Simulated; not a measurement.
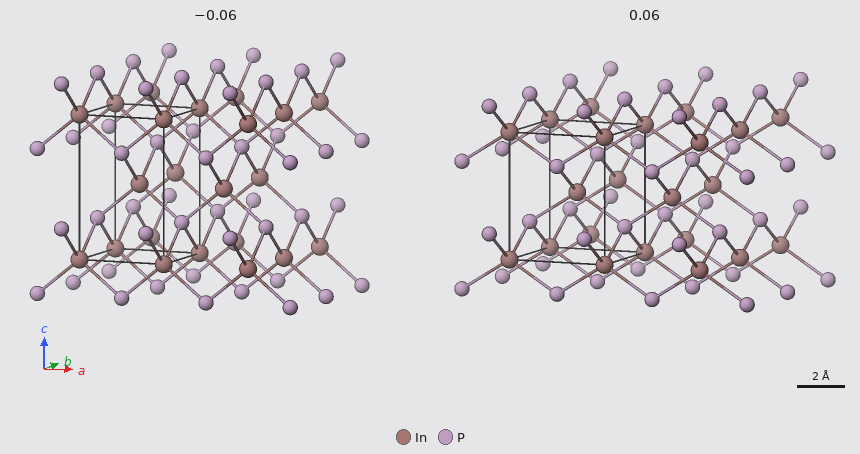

Crystalline InP (set up in F-43m), under biaxial strain in the a–b plane (c relaxed, atoms fixed by symmetry), with energies (extrapolated to zero smearing) counted from the relaxed crystal, which is the row at zero; the cubic crystal is set up in a tetragonal cell with a = a(cubic)/√2 and c = a(cubic). The picture shows the first and the last member. Style: ball-and-stick. Shown: the cell of the calculation, repeated 2 × 2 × 1 with one cell outlined, slightly off an axis.

Computed with an electronic-structure code: DFT PBE, scalar-relativistic, plane waves, PAW. Settings: plane-wave cutoff 420 eV; k-point mesh 8 × 8 × 6; occupations gaussian; smearing width 0.02 eV; no spin polarisation; force threshold 0.008 eV/Å.

```
strain  energy (meV/atom)  a (Å)  c (Å)
 −0.06              57.03  3.961  6.323
 −0.04              24.35  4.046  6.204
 −0.02                  ?      ?      ?
   0.0               0.00  4.214  5.960
  0.02               5.32  4.298  5.831
  0.04              20.45  4.383  5.700
  0.06              43.88  4.467  5.565
```

### One row is withheld. What does the calculation give there?

A parabola through three neighbouring rows (−0.06, −0.04, 0.0) gives, with Lagrange weights, (−0.3333)(57.03) + (1.0000)(24.35) + (0.3333)(0.00) = 5.34 meV/atom. The calculation gives 5.86 meV/atom (a = 4.130 Å, c = 6.082 Å). The estimate is 0.52 meV/atom too low. From the first member to the last: In–P 2.534 → 2.631 Å.

The whole series:

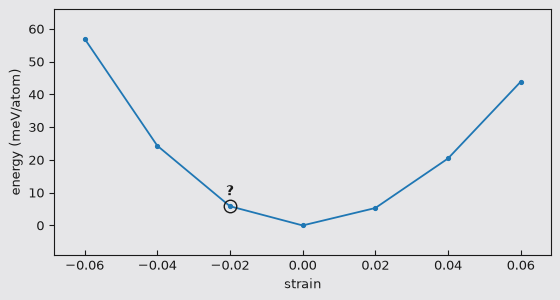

Wall-clock times with 4 atoms in the input, where recorded: PBE single point, 6.4 s on one thread of Intel Xeon 6975P-C (Granite Rapids); PBE cell relaxation (6 runs), 59 to 70 s each on one thread of Arm Neoverse V2. Launch command: `dft run input.yaml --threads 1 --pin off --max-ram 2560MiB --backend cpu --events-out ev --progress --plain --runs-dir out`. This isn't a like-for-like benchmark. The hosts were shared, and the program was a development build.
